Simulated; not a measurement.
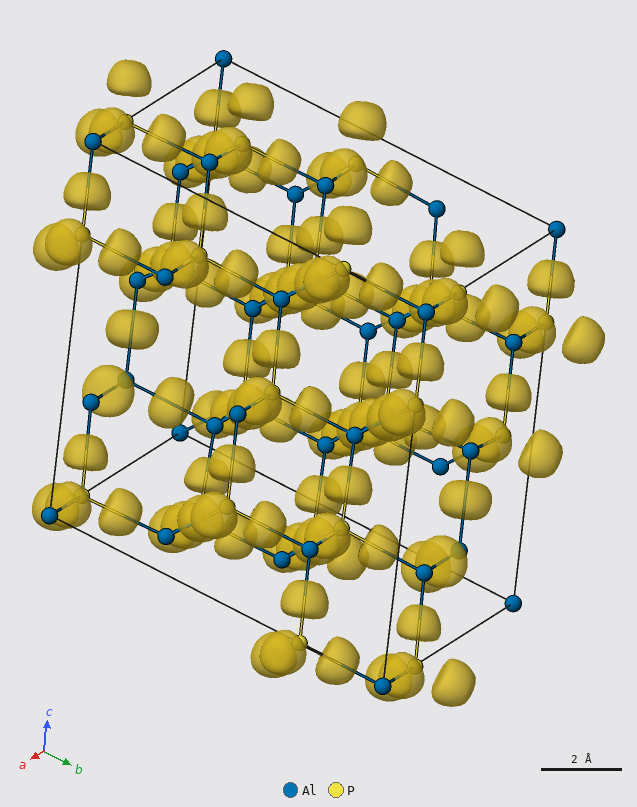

*Al₁₇P₁₅ (cell with a defect). Isosurface of the ELF at 0.85 (yellow), seen slightly off an axis. Core shells and regions of very low density are left out. Sticks mark near contacts.*

The calculation used DFT PBE, scalar-relativistic, plane waves, PAW.

Core electrons are frozen (PAW), and the valence fields are smoothed inside the atomic spheres.

The calculation's input:

```
crystal:
  lattice:
    - [-5.5073398843, 5.5073398843, -5.5073398843]
    - [5.5073398843, -5.5073398843, -5.5073398843]
    - [-5.5073398843, -5.5073398843, 5.5073398843]
  atoms:
    - { symbol: Al, position: [0.5, 0.25, 0.25] }
    - { symbol: Al, position: [0.25, 0.25, 0.5] }
    - { symbol: Al, position: [0.0, 0.25, 0.75] }
    - { symbol: Al, position: [0.75, 0.0, 0.25] }
    - { symbol: Al, position: [0.75, 0.25, 0.0] }
    - { symbol: Al, position: [0.5, 0.0, 0.5] }
    - { symbol: Al, position: [0.25, 0.0, 0.75] }
    - { symbol: Al, position: [0.0, 0.75, 0.25] }
    - { symbol: Al, position: [1.0, 1.0, 1.0] }
    - { symbol: Al, position: [0.75, 0.75, 0.5] }
    - { symbol: Al, position: [0.5, 0.75, 0.75] }
    - { symbol: Al, position: [0.25, 0.5, 0.25] }
    - { symbol: Al, position: [0.25, 0.75, 0.0] }
    - { symbol: Al, position: [0.0, 0.5, 0.5] }
    - { symbol: Al, position: [0.75, 0.5, 0.75] }
    - { symbol: Al, position: [0.5, 0.5, 0.0] }
    - { symbol: Al, position: [0.5, 0.0, 0.25] }
    - { symbol: P, position: [0.25, 0.0, 0.5] }
    - { symbol: P, position: [0.0, 0.0, 0.75] }
    - { symbol: P, position: [0.75, 0.75, 0.25] }
    - { symbol: P, position: [0.75, 0.0, 0.0] }
    - { symbol: P, position: [0.5, 0.75, 0.5] }
    - { symbol: P, position: [0.25, 0.75, 0.75] }
    - { symbol: P, position: [0.0, 0.5, 0.25] }
    - { symbol: P, position: [0.0, 0.75, 0.0] }
    - { symbol: P, position: [0.75, 0.5, 0.5] }
    - { symbol: P, position: [0.5, 0.5, 0.75] }
    - { symbol: P, position: [0.25, 0.25, 0.25] }
    - { symbol: P, position: [0.25, 0.5, 0.0] }
    - { symbol: P, position: [0.0, 0.25, 0.5] }
    - { symbol: P, position: [0.75, 0.25, 0.75] }
    - { symbol: P, position: [0.5, 0.25, 0.0] }
  host:
    lattice:
      - [0.0, 2.7536699422, 2.7536699422]
      - [2.7536699422, 0.0, 2.7536699422]
      - [2.7536699422, 2.7536699422, 0.0]
    atoms:
      - { symbol: Al, position: [0.0, 0.0, 0.0] }
      - { symbol: P, position: [0.75, 0.75, 0.75] }
basis:
  ecutwfc: 420
  xc_grid: 2
kpoints:
  mp_grid: { grid: [2, 2, 2], shift: [0.5, 0.5, 0.5] }
hamiltonian:
  xc: pbe
scf:
  occupations: { method: gaussian, width: 0.01 }
output:
  forces: true
  stress: false
  eigenvalues: true
  charged_corrections:
    defect_position: [0.5, 0.0, 0.25]
    epsilon: [[10.3826, 0.0, 0.0], [0.0, 10.3826, 0.0], [0.0, 0.0, 10.3826]]
  write_density: true
  write_potential: true
  elf: true
  volumetric_format: npy
relax:
  adjacent_minimum: "off"
  f_tol: 0.025
  max_steps: 45
```

Run with:

```sh
dft run input.yaml --threads 4 --pin off --max-ram 10240MiB --backend cpu --events-out ev --progress --plain --runs-dir out
```

The fields are those of the run's last geometry, not of the input's.

> What do the ELF domains correspond to?

The surface consists of four regions between bonded Al–Al atoms and 60 regions between bonded Al–P atoms, counted in one cell of 32 atoms. Any copies at cell faces, edges or corners count once.

Values along some short contacts:
Al–P (2.37 Å): the ELF peaks at about 0.95 between the atoms. Al–Al (2.55 Å): the ELF peaks at about 0.95 between the atoms.

A run of the PBE relaxation behind this (32 atoms in its input) took 24 s on 4 threads of Arm Neoverse V1, with a peak memory of 0.95 GiB. The machine was shared, so the time is rough. The program was a development build.
